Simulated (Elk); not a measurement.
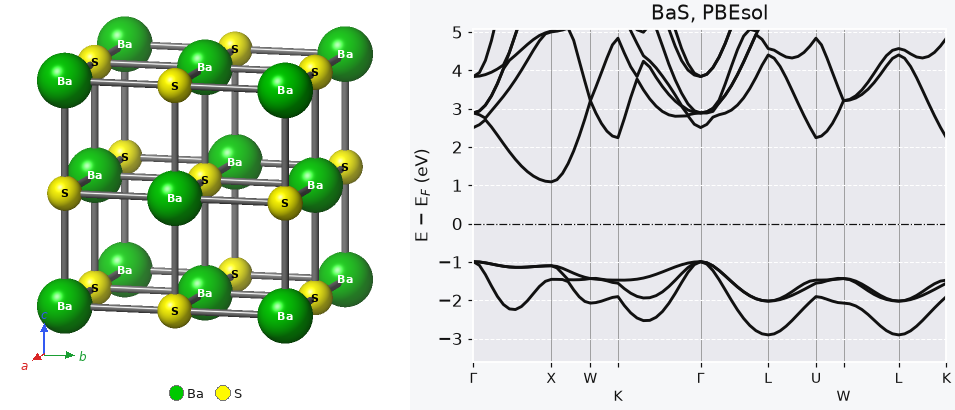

Band structure of rocksalt BaS, space group Fm-3m, 2 atoms in the primitive cell (cubic a = 6.388 Å), beside the structure. Method: PBEsol, all-electron APW+lo, no spin polarisation, no spin-orbit coupling, 7×7×7 k mesh, Fermi-Dirac smearing of 0.05 eV (Elk 11.2.3 (patched build)). Energies are counted from the Fermi level. The path runs straight from each named point to the next.

The bands leave a gap. The gap along this path is 2.08 eV and indirect, from the valence-band top at Γ to the conduction-band bottom at X; the smallest direct gap is 2.19 eV, at X. Three bands meet at the valence-band top at Γ: it is triply degenerate (spin aside). The top valence band spans 1.0 eV and the lowest conduction band 3.3 eV. The direct gaps are 6.43 eV at L, 3.72 eV at U and 3.72 eV at K.

Spin-orbit coupling is left out, which matters for Ba. LDA, GGA and most meta-GGA functionals understate gaps.

Cost: the PBEsol band structure behind this (2 atoms in its input) took 15 s on 2 threads of Arm Neoverse V1. Command: `OMP_NUM_THREADS=2 elk`. The host was shared with other jobs.
